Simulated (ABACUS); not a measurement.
**Run report: Nb, geometry relaxation (part 3 of 3)**

Continued. System: Nb (Im-3m, 1 atom in the cell). Method: Kohn-Sham DFT of a periodic cell, SCAN, SG15 ONCV 1.2 PBE, no spin polarisation (ABACUS 3.10.1); cutoff 1360.57 eV, 8×8×8 k-mesh, fermi-dirac of 0.05 eV. The structure derives from an entry of the Crystallography Open Database.

Geometry of the input (Å; fractional positions):
```
-1.6640  1.6640  1.6640
1.6640  -1.6640  1.6640
1.6640  1.6640  -1.6640
Nb 0.0000  0.0000  0.0000
```

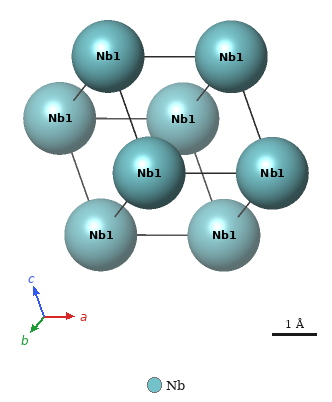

Fig. 1: The geometry at step 2 of the log (spheres-only view of the cell of the calculation, seen at an oblique angle; atoms are numbered from 1 in the order of the input).

Trajectory as extended XYZ (Å, eV, eV/Å), 4 frames, from step=0 to step=3
```
1
Lattice="-1.6640 1.6640 1.6640 1.6640 -1.6640 1.6640 1.6640 1.6640 -1.6640" Properties=species:S:1:pos:R:3:forces:R:3 step=0 energy=-1553.31243 pressure_GPa=-4.96
Nb    0.0000    0.0000    0.0000    0.0000   0.0000   0.0000
1
Lattice="-1.6165 1.6165 1.6165 1.6165 -1.6165 1.6165 1.6165 1.6165 -1.6165" Properties=species:S:1:pos:R:3:forces:R:3 step=1 energy=-1553.28084 pressure_GPa=12.92
Nb    0.0000    0.0000    0.0000    0.0000   0.0000   0.0000
1
Lattice="-1.6491 1.6491 1.6491 1.6491 -1.6491 1.6491 1.6491 1.6491 -1.6491" Properties=species:S:1:pos:R:3:forces:R:3 step=2 energy=-1553.32040 pressure_GPa=-0.13
Nb    0.0000    0.0000    0.0000    0.0000   0.0000   0.0000
1
Lattice="-1.6488 1.6488 1.6488 1.6488 -1.6488 1.6488 1.6488 1.6488 -1.6488" Properties=species:S:1:pos:R:3:forces:R:3 step=3 energy=-1553.32040 pressure_GPa=-0.01
Nb    0.0000    0.0000    0.0000    0.0000   0.0000   0.0000
```

Summary

| quantity | value |
| --- | --- |
| outcome | converged |
| space group (tolerance 0.01 Å) | Im-3m (229) |
| electrons treated | 13 |
| free energy | −1553.3204 eV |
| Fermi energy | 17.865 eV |
| pressure | −0.01 GPa |
| final volume | 17.93 Å³ |
| largest force (length of the vector) at the end | under 0.001 eV/Å |
| final cell | a = 2.856 Å, b = 2.856 Å, c = 2.856 Å, α = 109.47°, β = 109.47°, γ = 109.47° |

Notes

Points of doubt noted for this run: home made orbitals.

Hardware: 4 MPI ranks of Intel Xeon Platinum 8488C (Sapphire Rapids). The host was shared with other jobs.
